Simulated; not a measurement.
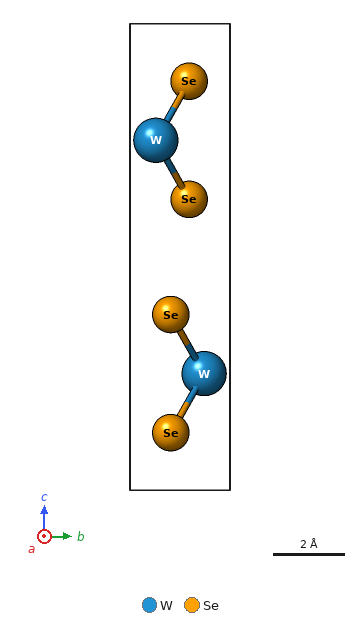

*The structure (ball-and-stick view of the cell of the calculation, along the a axis). An atom can appear more than once, as a periodic image.*

Near neighbours in the periodic cell (some may lie outside the picture): W has 6 Se at 2.52 Å; Se has 3 W at 2.52 Å.

# Single-point calculation of WSe2

The run: single-point calculation of WSe2 (6 atoms in the cell). Method and program: DFT, PBEsol, plane waves, PAW, spin-polarised.

The structure derives from an entry of the Crystallography Open Database. Some settings of this run were made unusual or wrong on purpose.

### The input
```yaml
crystal:
  lattice:
    - [3.2711504299, 0.0, 0.0]
    - [-1.6355752149, 2.8328993719, 0.0]
    - [0.0, 0.0, 13.2206659015]
  atoms:
    - { symbol: W, position: [0.4356234996, 0.7415482655, 0.25] }
    - { symbol: W, position: [0.5643765004, 0.2584517345, 0.75] }
    - { symbol: Se, position: [0.2312522838, 0.5919381519, 0.623386149] }
    - { symbol: Se, position: [0.7687477162, 0.4080618481, 0.123386149] }
    - { symbol: Se, position: [0.2312522838, 0.5919381519, 0.876613851] }
    - { symbol: Se, position: [0.7687477162, 0.4080618481, 0.376613851] }
basis:
  ecutwfc: 420
kpoints:
  mp_grid: { grid: [12, 12, 2] }
hamiltonian:
  xc: pbesol
scf:
  occupations: { method: gaussian, width: 0.05 }
  max_iter: 100
output:
  forces: true
  eigenvalues: true
  stress: true
magnetization:
  spin_polarized: true
  initial_magnetization: 15
```

Machine: 2 threads of Arm Neoverse V1, 24 GiB of memory available, shared host.

Run as:
```bash
dft run input.yaml --threads 2 --pin off --max-ram 5120MiB --backend cpu --events-out ev --progress --plain --runs-dir out
```

### Log
```
Warning: where an SCF of this run starts from atoms to list the orders of its open shells, Se (sites 2, 3, 4, 5, from 0) starts with 2.00 μB on its 4p shell, in the place of the 2.50 μB that the deck gives it: its open shells can hold no more by Hund's first rule. To start from spheres of the given moment, type scf.initial_density.shell_occupations: []
Engine: dft, aarch64-unknown-linux-gnu
Pseudopotentials: kind: paw
Pseudopotential: W, paw, valence charge 14, recommended cutoff 420 eV (normal), W.paw
Pseudopotential: Se, paw, valence charge 16, recommended cutoff 420 eV (normal), Se.paw
Functional definition: PBEsol
  exchange = pbesol_x
  correlation = pbesol_c
Crystal: 6 atoms, lattice volume = 122.514 Å³
Basis set: ecut = 420 eV, 2457 PW (Γ), exchange–correlation on 48×48×180 points (8 copies of the dense FFT grid, shifted against one another)
Bands: 65, of which v1, the nominal top of the filled ones, is band 46 counted from 1 (45 counted from 0)
Symmetry: 4 space group operations
Space group: P21/m (ITA 11), of the structure as read, at distance tolerance 5.0e-5 Å
Magnetic group: BNS 11.50 (UNI 57), of the structure as read, at distance tolerance 5.0e-5 Å
k-points: 148 of 288
Non-local potential: W, projectors of the file, l = 0: 3, l = 1: 2, l = 2: 2, l = 3: 1
Non-local potential: Se, projectors of the file, l = 0: 2, l = 1: 2, l = 2: 3, l = 3: 1
PAW form: soft (Blöchl's): semilocal exchange-correlation on the pseudo side does not see the compensation charge
PAW frozen core: W, regenerated for the run's functional, and the local potential with it (the file was generated under x = pbe(κ = 0.804, μ = 0.2195149727645171), c = pbe(β = 0.06672455060314922))
PAW frozen core: Se, regenerated for the run's functional, and the local potential with it (the file was generated under x = pbe(κ = 0.804, μ = 0.2195149727645171), c = pbe(β = 0.06672455060314922))
PAW one-centre angular grid: W, 590 points (default); XC on 64 Gauss nodes
PAW one-centre angular grid: Se, 590 points (default); XC on 64 Gauss nodes
Initial density: superposition of atomic densities (chi_scale 0.1, normalization cell)
Starting moments: Σ|m| = 15 μB on 6 of 6 sites
Initial wavefunctions: pseudopotential atomic-orbital guess
Functional: x = pbesol(κ = 0.804, μ = 0.12345679012345678), c = pbesol(β = 0.046)
SCF iter   1: F=—  HF=-42182.402189 eV  |F-HF|=—  |Δ(HF+E_count)|=         —  Δρ=4.00e-2 (↑4.00e-2 ↓2.02e-2)  dr2=3.65e0  dr2_m=9.08e-1  M=15.000 μB ∫|m|=15.202 μB  β_m=0.30  ethr=3.10e-3  ⟨swp⟩=6.3  Hψ=74846  notcnv=0  defer=116
Mixer restart at iter 1: flushing history
preconditioner: auto → Kerker (q_TF=auto, 2.601 Å⁻¹)  [metal: Δε(μ)=0.001 eV  Ē_g=11.527 eV  σ=0.050 eV  W_gap=0.02  n_scr=40 (ndim 8)  ℏωp=20.1 eV  f_vac=0.039  D(μ)=4.03/eV (n_scr^D=40)]
spin=Collinear: Kerker preconditioning applied to the charge; magnetization (m = ρ↑ − ρ↓) channel mixes plain (no charge-response kernel on spin).
SCF iter   2: F=—  HF=-42213.431802 eV  |F-HF|=—  |Δ(HF+E_count)|=         —  Δρ=7.81e-2 (↑7.81e-2 ↓7.58e-2)  dr2=2.54e0  dr2_m=6.36e0  M=0.000 μB ∫|m|=0.380 μB  β_m=0.30  ethr=3.10e-3  ⟨swp⟩=2.0  Hψ=25388  notcnv=0  defer=2024
Mixer restart at iter 2: flushing history
preconditioner: auto → Resta (q_TF=auto, 2.601 Å⁻¹)  ε∞=3.9  [insulator: Δε(μ)=0.202 eV  Ē_g=11.858 eV  σ=0.050 eV  W_gap=1.00  n_scr=40 (ndim 8)  ℏωp=20.1 eV  f_vac=0.032  D(μ)=0.00/eV (n_scr^D=0)  ε∞_Penn≈3.9]
spin=Collinear: Resta preconditioning applied to the charge; magnetization (m = ρ↑ − ρ↓) channel mixes plain (no charge-response kernel on spin).
SCF iter   3: F=—  HF=-42213.131864 eV  |F-HF|=—  |Δ(HF+E_count)|=   3.00e-1  Δρ=5.50e-2 (↑5.50e-2 ↓5.28e-2)  dr2=1.07e0  dr2_m=3.10e0  M=0.000 μB ∫|m|=0.268 μB  β_m=0.63  ethr=2.76e-3  ⟨swp⟩=2.0  Hψ=22455  notcnv=0  defer=2094
SCF iter   4: F=—  HF=-42213.472504 eV  |F-HF|=—  |Δ(HF+E_count)|=   3.41e-1  Δρ=3.99e-3 (↑3.99e-3 ↓3.15e-3)  dr2=6.23e-2  dr2_m=4.65e-3  M=0.000 μB ∫|m|=0.040 μB  β_m=0.80  ethr=1.16e-3  ⟨swp⟩=2.4  Hψ=33164  notcnv=0  defer=2107
SCF iter   5: F=—  HF=-42213.486989 eV  |F-HF|=—  |Δ(HF+E_count)|=   1.45e-2  Δρ=6.56e-4 (↑6.36e-4 ↓6.56e-4)  dr2=3.12e-3  dr2_m=4.36e-5  M=0.000 μB ∫|m|=0.009 μB  β_m=0.88  ethr=6.77e-5  ⟨swp⟩=2.0  Hψ=28077  notcnv=0  defer=2478
SCF iter   6: F=—  HF=-42213.488400 eV  |F-HF|=—  |Δ(HF+E_count)|=   1.41e-3  Δρ=2.43e-4 (↑2.43e-4 ↓2.28e-4)  dr2=4.82e-4  dr2_m=2.80e-6  M=0.000 μB ∫|m|=0.002 μB  β_m=0.89  ethr=3.39e-6  ⟨swp⟩=2.0  Hψ=32978  notcnv=0  defer=2474
SCF iter   7: F=—  HF=-42213.488514 eV  |F-HF|=—  |Δ(HF+E_count)|=   1.13e-4  Δρ=1.07e-4 (↑1.05e-4 ↓1.07e-4)  dr2=1.05e-4  dr2_m=1.16e-7  M=0.000 μB ∫|m|=0.000 μB  β_m=0.83  ethr=5.24e-7  ⟨swp⟩=2.0  Hψ=32264  notcnv=0  defer=2474
SCF iter   8: F=—  HF=-42213.488510 eV  |F-HF|=—  |Δ(HF+E_count)|=   3.21e-6  Δρ=4.49e-5 (↑4.16e-5 ↓4.49e-5)  dr2=1.44e-5  dr2_m=1.54e-8  M=0.000 μB ∫|m|=0.000 μB  β_m=0.92  ethr=1.14e-7  ⟨swp⟩=2.0  Hψ=32264  notcnv=0  defer=2478
SCF iter   9: F=—  HF=-42213.488524 eV  |F-HF|=—  |Δ(HF+E_count)|=   1.37e-5  Δρ=1.40e-5 (↑1.21e-5 ↓1.40e-5)  dr2=1.24e-6  dr2_m=5.01e-9  M=0.000 μB ∫|m|=0.000 μB  β_m=0.96  ethr=1.57e-8  ⟨swp⟩=2.0  Hψ=23731  notcnv=0  defer=2490
SCF iter  10: F=—  HF=-42213.488525 eV  |F-HF|=—  |Δ(HF+E_count)|=   1.43e-6  Δρ=3.35e-6 (↑3.35e-6 ↓2.84e-6)  dr2=8.94e-8  dr2_m=2.92e-10  M=0.000 μB ∫|m|=0.000 μB  β_m=0.98  ethr=1.34e-9  ⟨swp⟩=2.0  Hψ=24568  notcnv=0  defer=2500
SCF iter  11: F=—  HF=-42213.488525 eV  |F-HF|=—  |Δ(HF+E_count)|=   7.58e-8  Δρ=5.08e-7 (↑5.07e-7 ↓5.08e-7)  dr2=1.41e-9  dr2_m=1.98e-12  M=0.000 μB ∫|m|=0.000 μB  β_m=0.99  ethr=9.72e-11  ⟨swp⟩=2.0  Hψ=23860  notcnv=0  defer=2501
SCF iter  12: F=-42213.488525 eV  HF=-42213.488525 eV  |F-HF|=1.09e-10  |Δ(HF+E_count)|=   2.79e-9  Δρ=1.46e-7 (↑1.46e-7 ↓1.34e-7)  dr2=2.24e-10  dr2_m=1.00e-13  M=0.000 μB ∫|m|=0.000 μB  ethr=1.53e-12  ⟨swp⟩=8.6  Hψ=77209  notcnv=0
SCF 1 converged in 12 iterations: F = -42213.488525 eV  dr2 = 2.24e-10
  greatest PAW one-centre occupation: 1.000 electrons in one spin orbital (limit 2), on the Se atom at site 5 (counted from 0), in its partial waves of l = 2
```

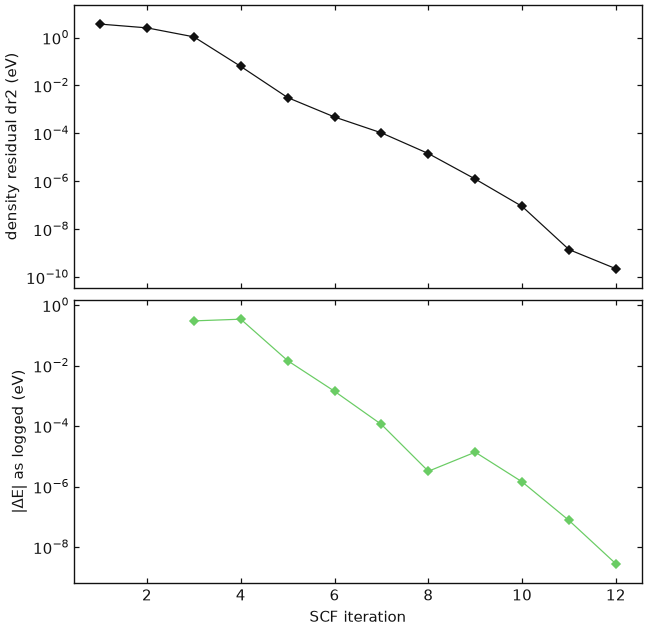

*Convergence of the self-consistent field: density residual dr2 and size of the energy change against the SCF iteration.*

The residual falls at every step.

```
WARN: the starting moments were not kept: the SCF closed with an absolute magnetisation of 6.0e-7 μB, where they sum to 15 μB in size (6 sites). That is at most 0.1 of that sum. Measured as dr2_m measures the in/out step, that magnetisation stands 1.6e-14 eV from none, at or under the dr2_threshold of 1.0e-7 eV: it is no larger than a step whose dr2_m would equal this threshold. The system may hold no moment; this SCF shows only that its start led to no more than that. To try another start: raise the starting moments (crystal.atoms[].spin, magnetization.per_species, magnetization.initial_magnetization, or on a non-collinear deck that types none of these the spinor_matrix: blocks that start its atoms; where the total moment is fixed, keep their sum and leave initial_magnetization as it is; typed ones take the place of any that the run laid by itself, positive ones on a crystal's lanthanoids without a Hubbard term where scf.initial_density.shell_occupations: [] is typed) or, if the notice of its spin-set hold's release reads "site moments contracting" or "site moments show no strong build", lengthen the hold (scf.mixing.spin_hold: { on: { confirm: 4 } }). Each may lead to a state that holds a moment. A second SCF, from the converged charge density, with the starting moments and any scf.initial_density.shell_occupations laid on it anew, would have followed, and was not run: the deck does not ask for one (magnetization.retry_lost_moments is false, the default). To let it run, set magnetization.retry_lost_moments: true and run the deck again, where that key's refused combinations let it; where memory then withholds it, that run's warning says so.
SCF converged after 12 iterations
Magnetization: 0.0000 μB (46.0000 up, 46.0000 down)
Absolute magnetization: 0.0000 μB (∫|ρ↑−ρ↓|, with the PAW one-centre terms)
Spin contamination: 0.0000 ħ² per cell (⟨S²⟩ above its minimum at these occupations)
Per-site moments (μB) at R_I (Å): [(9.348064766215734e-8, 1.04087220557292), (9.348064752885033e-8, 1.0408722055729198), (-6.20237149374963e-8, 1.04087220557292), (-6.202371479301686e-8, 1.04087220557292), (-6.202371494156559e-8, 1.0408722055729198), (-6.202371488261559e-8, 1.04087220557292)]
Free energy (F): -42213.488525 eV
Harris-Foulkes:  -42213.488525 eV  (|F-HF|=1.09e-10)
Internal energy: -42213.488525 eV  (E = F + TS)
E sigma→0 (E₀):  -42213.488525 eV
Fermi energy:    13.112623 eV
--- Per-component energies (eV) ---
  E_band       = -1709.399019
  E_kinetic    = 1380.408913
  E_local      = -11759.904368  (includes V_loc(G=0)·N_el)
  E_nonlocal   = -2362.024593
  E_hartree    = 5645.196664
  E_xc         = -946.405825
  E_vxc        = -873.142015  (∫ρ·V_xc dr)
  E_paw        = -24344.616203  (= ΣΔE_a)
  E_vpaw       = 614.871792  (= ΣTr[D̂ρ^β])
  E_aug_tail   = -0.002556  (compensation charges beyond the density's cutoff)
  E_ewald      = -9830.617944
  E_core_change = 4.477386  (= ΣΔE_core)
  E_smearing   = -0.000000  (= −TS)
  E_closure    = -0.000000  (closes the sum)
  Σ components = -42213.488525   (vs F -42213.488525, Δ=0.00e0)
--- Forces (eV/Å), atoms counted from 1 ---
  atom   1  W     -0.05913067    -0.04479844     0.00000000
  atom   2  W      0.05913067     0.04479844     0.00000000
  atom   3  Se     0.03586621     0.01787157     0.05024738
  atom   4  Se    -0.03586621    -0.01787157     0.05024738
  atom   5  Se     0.03586621     0.01787157    -0.05024738
  atom   6  Se    -0.03586621    -0.01787157    -0.05024738
  max |Σ_I F_I| component: 1.39e-17 eV/Å
--- Stress (GPa, compression-positive) ---
        0.135648      -0.015177       0.000000
       -0.015177       0.043512       0.000000
        0.000000       0.000000       0.686436
  P = ⅓ Tr σ = 0.2885 GPa (2.885 kbar)
--- Band table (eV; the first three rows and the last of 296) ---
  k-point 0 ↑: bands = ["-61.5152", "-61.5152", "-35.1870", "-35.1870", "-35.1865", "-35.1864", "-35.1864", "-35.1864", "-35.1859", "-35.1859", "-35.1584", "-35.1581", "-35.1579", "-35.1578", "-35.1572", "-35.1569", "-35.1567", "-35.1567", "-35.1465", "-35.1461", "-35.1443", "-35.1439", "-25.8176", "-25.8176", "-25.6613", "-25.6613", "-25.6608", "-25.6608", "-2.6529", "-2.4492", "-1.4435", "-1.0961", "5.5272", "6.5035", "9.0453", "10.0149", "10.0218", "10.0286", "10.0336", "11.1681", "11.1806", "11.1857", "11.2019", "11.4282", "11.4815", "12.6081", "15.3450", "15.3644", "15.4537", "15.4590", "15.4957", "15.5817", "15.5912", "15.6790", "17.1540", "17.8472", "20.5227", "20.6359", "20.6793", "21.9182", "22.9376", "22.9626", "23.1705", "23.2601", "23.8535"]
  k-point 1 ↑: bands = ["-61.5152", "-61.5152", "-35.1870", "-35.1870", "-35.1865", "-35.1865", "-35.1864", "-35.1864", "-35.1859", "-35.1859", "-35.1583", "-35.1583", "-35.1579", "-35.1579", "-35.1570", "-35.1570", "-35.1567", "-35.1567", "-35.1463", "-35.1463", "-35.1441", "-35.1441", "-25.8176", "-25.8176", "-25.6613", "-25.6613", "-25.6608", "-25.6608", "-2.5632", "-2.5632", "-1.2596", "-1.2596", "5.9410", "5.9410", "9.9796", "9.9796", "10.0252", "10.0252", "10.0332", "10.0332", "11.1832", "11.1832", "11.1867", "11.1867", "12.3615", "12.3615", "15.3766", "15.3766", "15.4043", "15.4043", "15.5911", "15.5911", "15.6124", "15.6124", "17.5218", "17.5218", "20.5856", "20.5856", "21.1154", "21.1154", "23.0825", "23.0825", "23.0900", "23.0900", "24.0573"]
  k-point 2 ↑: bands = ["-61.5145", "-61.5145", "-35.1869", "-35.1869", "-35.1864", "-35.1864", "-35.1862", "-35.1862", "-35.1856", "-35.1856", "-35.1585", "-35.1582", "-35.1579", "-35.1579", "-35.1572", "-35.1570", "-35.1569", "-35.1568", "-35.1464", "-35.1460", "-35.1442", "-35.1438", "-25.8140", "-25.8140", "-25.6781", "-25.6781", "-25.6651", "-25.6650", "-2.5452", "-2.3413", "-1.3852", "-1.0452", "5.6641", "6.6429", "8.9477", "9.6939", "9.7110", "10.1204", "10.1394", "10.5889", "10.9824", "11.0218", "11.1094", "11.5068", "11.7454", "12.4704", "15.0275", "15.1081", "15.2493", "15.3369", "15.3766", "15.5315", "15.5426", "15.6425", "17.7800", "18.3904", "20.7498", "21.0869", "21.3520", "21.9599", "22.3952", "22.4792", "23.3321", "23.6233", "23.7276"]
  k-point 147 ↓: bands = ["-61.5039", "-61.5039", "-35.1873", "-35.1873", "-35.1861", "-35.1861", "-35.1817", "-35.1817", "-35.1813", "-35.1813", "-35.1596", "-35.1596", "-35.1592", "-35.1592", "-35.1587", "-35.1587", "-35.1573", "-35.1573", "-35.1441", "-35.1441", "-35.1416", "-35.1416", "-25.9113", "-25.9113", "-25.7646", "-25.7646", "-25.7199", "-25.7199", "-0.4883", "-0.4883", "-0.2406", "-0.2406", "5.8724", "5.8724", "7.0543", "7.0543", "8.1013", "8.1013", "9.3575", "9.3575", "10.1284", "10.1284", "11.3136", "11.3136", "11.5055", "11.5055", "14.8887", "14.8887", "15.2103", "15.2103", "16.0757", "16.0757", "16.7525", "16.7525", "16.9183", "16.9183", "19.3475", "19.3475", "20.2231", "20.2231", "20.8917", "20.8917", "23.0786", "23.0786", "23.4172"]
```

### What the run reported

| quantity | value |
| --- | --- |
| outcome | converged |
| space group (tolerance 0.01 Å) | P2₁/m (11) |
| electrons treated | 92 |
| free energy | −42213.4885 eV |
| Fermi energy | 13.113 eV |
| gap on the k-point mesh | 1.01 eV |
| net moment of the cell | 0.00 μB |
| integrated absolute moment | 0.00 μB |
| pressure | 0.29 GPa |
| largest force (length of the vector) | 0.074 eV/Å |
| wall time | 98 s (CPU time 3.2 min) |
| peak memory | 1.5 GiB |

### Remarks

A setting was made wrong on purpose: a spin that needn't suit the system (`magnetization`). It hardly changed the energy here: the run converged to that of the sound run within 1 meV per atom. The program warns: starting moments were lost or changed.
